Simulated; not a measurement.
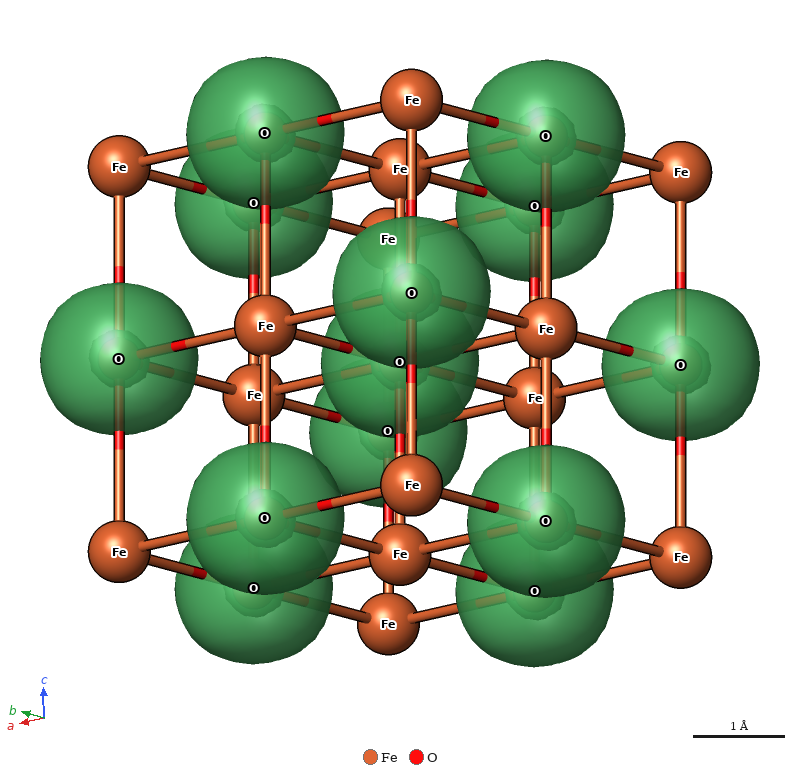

FeO. Isosurface of the ELF at 0.65 (green), seen at an oblique angle. Only the valence region is drawn (cores and ρ < 0.01 e/Å³ removed). Sticks mark near contacts.

Space group Fm-3m; changed on purpose from its base cell (volume × 1.06, shape and atoms relaxed); computed pressure about −9 GPa in this cell; spin-polarised.

Theory: DFT PBE, scalar-relativistic, plane waves, PAW.

The calculation's input:

```
crystal:
  lattice:
    - [1.5531103315, 0.896688668, 2.5368009404]
    - [-1.5531103315, 0.896688668, 2.5368009404]
    - [0.0, -1.7933773359, 2.5368009404]
  atoms:
    - { symbol: Fe, position: [0.0, 0.0, 0.0], spin: 3.79 }
    - { symbol: O, position: [0.5, 0.5, 0.5], spin: 0.35 }
basis:
  ecutwfc: 420
kpoints:
  mp_grid: { grid: [18, 18, 18] }
hamiltonian:
  xc: pbe
scf:
  occupations: { method: gaussian, width: 0.1 }
output:
  forces: true
  stress: true
  eigenvalues: true
  populations: true
  write_density: true
  write_potential: true
  elf: true
  volumetric_format: npy
magnetization:
  spin_polarized: true
relax:
  adjacent_minimum: "off"
  f_tol: 0.01
  max_steps: 30
  cell: { stress_tol: 0.1, fix: [volume] }
```

Command:

```sh
dft run input.yaml --threads 1 --pin off --max-ram 2560MiB --backend cpu --events-out ev --progress --plain --runs-dir out
```

Below, planes, directions and counts refer to the conventional cell (a = 4.39 Å, b = 4.39 Å, c = 4.39 Å, α = 89.99°, β = 89.99°, γ = 89.99°).

The fields are those of the run's last geometry, not of the input's.

Q: Describe the localisation domains.

A: The ELF exceeds this value in four regions wrapped around O (the valence shell of each), counted in one cell of 8 atoms. Regions shared between cells count once. Along the contacts the grid gives the following. Fe–O (2.20 Å): the ELF peaks at about 0.80 in the valence shell of O, 0.6 Å from its nucleus, and is about 0.15 at the midpoint (no localised pair shows between them).

Q: Does the calculation give a band gap?

A: It has no gap at the Fermi level in this calculation; for some compounds with open d or f shells that is a failure of the functional, or of the magnetic order tried, and not a property.

Time and hardware: a run of the PBE fixed-volume relaxation behind this (2 atoms in its input) took 90 s on one thread of Intel Xeon Platinum 8175M (Skylake/Cascade Lake), with a peak memory of 0.72 GiB. The host was shared with other jobs. The program was a development build.
